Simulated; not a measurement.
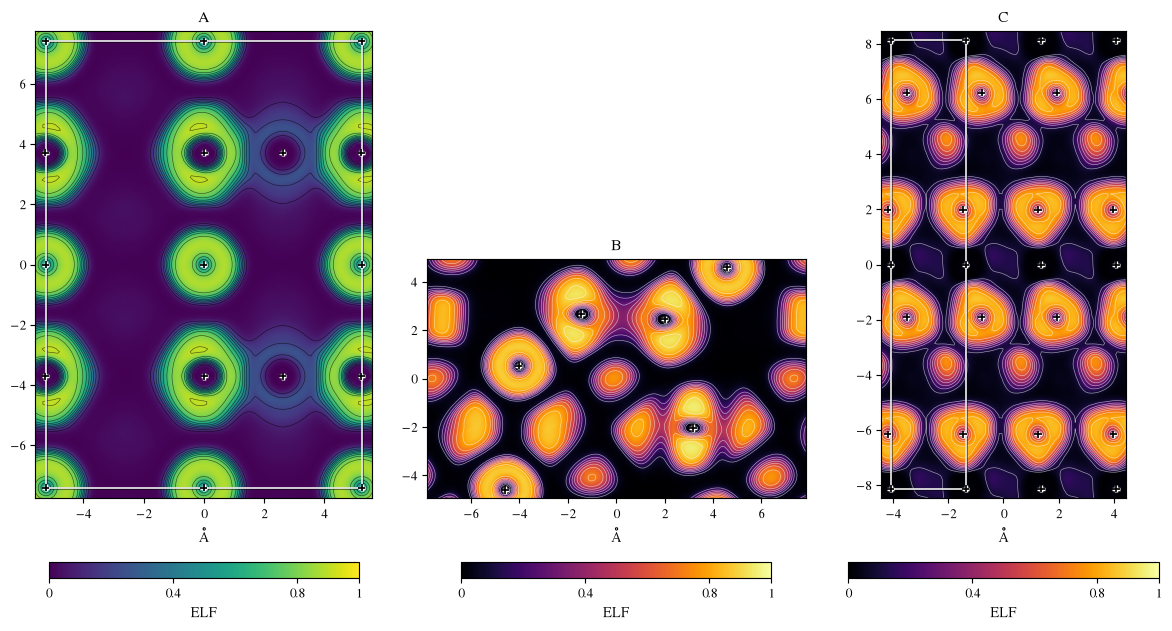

The ELF of 3 systems, each on a plane through atoms (crosses mark nuclei in the plane).

These are results of DFT, r2SCAN+rVV10, plane waves, PAW, not measurements.

System 1: K2SnBr6, the (011) plane of the conventional cell. Space group Fm-3m; a cell that goes back to a database of computed crystals (as listed there, or changed since), not necessarily the ambient phase; started from the database structure prototype, which need not be the ambient phase.

```
K Sn Br
1.0
    10.49026    0.00000    0.00000
     0.00000   10.49026    0.00000
     0.00000    0.00000   10.49026
K Sn Br
8 4 24
Direct
  0.75000 0.25000 0.25000
  0.25000 0.75000 0.25000
  0.25000 0.25000 0.75000
  0.75000 0.75000 0.75000
  0.25000 0.25000 0.25000
  0.75000 0.75000 0.25000
  0.75000 0.25000 0.75000
  0.25000 0.75000 0.75000
  0.00000 0.00000 0.00000
  0.50000 0.50000 0.00000
  0.50000 0.00000 0.50000
  0.00000 0.50000 0.50000
  0.00000 0.00000 0.24857
  0.50000 0.50000 0.24857
  0.50000 0.00000 0.74857
  0.00000 0.50000 0.74857
  0.50000 0.00000 0.25143
  0.00000 0.50000 0.25143
  0.00000 0.00000 0.75143
  0.50000 0.50000 0.75143
  0.24857 0.00000 0.00000
  0.74857 0.50000 0.00000
  0.74857 0.00000 0.50000
  0.24857 0.50000 0.50000
  0.00000 0.24857 0.00000
  0.50000 0.74857 0.00000
  0.50000 0.24857 0.50000
  0.00000 0.74857 0.50000
  0.75143 0.00000 0.00000
  0.25143 0.50000 0.00000
  0.25143 0.00000 0.50000
  0.75143 0.50000 0.50000
  0.50000 0.25143 0.00000
  0.00000 0.75143 0.00000
  0.00000 0.25143 0.50000
  0.50000 0.75143 0.50000
```

System 2: Al2O3, the (110) plane of the conventional cell. Space group Fdd2; a cell that goes back to a database of computed crystals (as listed there, or changed since), not necessarily the ambient phase; started from the Au2O3-43 prototype, which need not be the ambient phase.

```
CELL_PARAMETERS angstrom
8.98120 0.00000 0.00000
0.00000 13.55484 0.00000
0.00000 0.00000 2.72179
ATOMIC_POSITIONS crystal
Al 0.36995 0.44832 0.74623
Al 0.86995 0.44832 0.24623
Al 0.36995 0.94832 0.24623
Al 0.86995 0.94832 0.74623
Al 0.13005 0.05168 0.74623
Al 0.63005 0.05168 0.24623
Al 0.13005 0.55168 0.24623
Al 0.63005 0.55168 0.74623
Al 0.38005 0.19832 0.99623
Al 0.88005 0.19832 0.49623
Al 0.38005 0.69832 0.49623
Al 0.88005 0.69832 0.99623
Al 0.11995 0.30168 0.99623
Al 0.61995 0.30168 0.49623
Al 0.11995 0.80168 0.49623
Al 0.61995 0.80168 0.99623
O 0.00000 0.00000 0.28754
O 0.50000 0.00000 0.78754
O 0.00000 0.50000 0.78754
O 0.50000 0.50000 0.28754
O 0.25000 0.25000 0.53754
O 0.75000 0.25000 0.03754
O 0.25000 0.75000 0.03754
O 0.75000 0.75000 0.53754
O 0.26746 0.07890 0.20646
O 0.76746 0.07890 0.70646
O 0.26746 0.57890 0.70646
O 0.76746 0.57890 0.20646
O 0.23254 0.42110 0.20646
O 0.73254 0.42110 0.70646
O 0.23254 0.92110 0.70646
O 0.73254 0.92110 0.20646
O 0.01746 0.17110 0.95646
O 0.51746 0.17110 0.45646
O 0.01746 0.67110 0.45646
O 0.51746 0.67110 0.95646
O 0.48254 0.32890 0.95646
O 0.98254 0.32890 0.45646
O 0.48254 0.82890 0.45646
O 0.98254 0.82890 0.95646
```

System 3: Rb2S3, the (010) plane of the conventional cell. Space group C2/c; a cell that goes back to a database of computed crystals (as listed there, or changed since), not necessarily the ambient phase; started from the V2O3-15 prototype, which need not be the ambient phase.

**Which map belongs to which system?**

Panel A is system 1, K2SnBr6: the plane holds K, Sn and Br. Sn–Br (2.61 Å): the ELF is about 0.55 at the midpoint. Panel B is system 3, Rb2S3: the plane holds Rb and S. Rb–S (3.35 Å): the ELF peaks at about 0.90 in the valence shell of S, 0.9 Å from its nucleus, and drops to about 0.05 between the two atoms: a largely ionic contact. Panel C is system 2, Al2O3: the plane holds Al and O.

Wall times: r2SCAN+rVV10 single point (10 atoms), 52 s; r2SCAN+rVV10 relaxation (2 runs, 9 to 10 atoms), 34 s to 1.9 min each. They ran on 4 threads of Arm Neoverse V1 or Arm Neoverse V2. Launch command: `dft run input.yaml --threads 4 --pin off --max-ram 4608MiB --backend cpu --events-out ev --progress --plain --runs-dir out`. Each time covers all that its run computed. The hosts were shared with other jobs. The program was a development build.
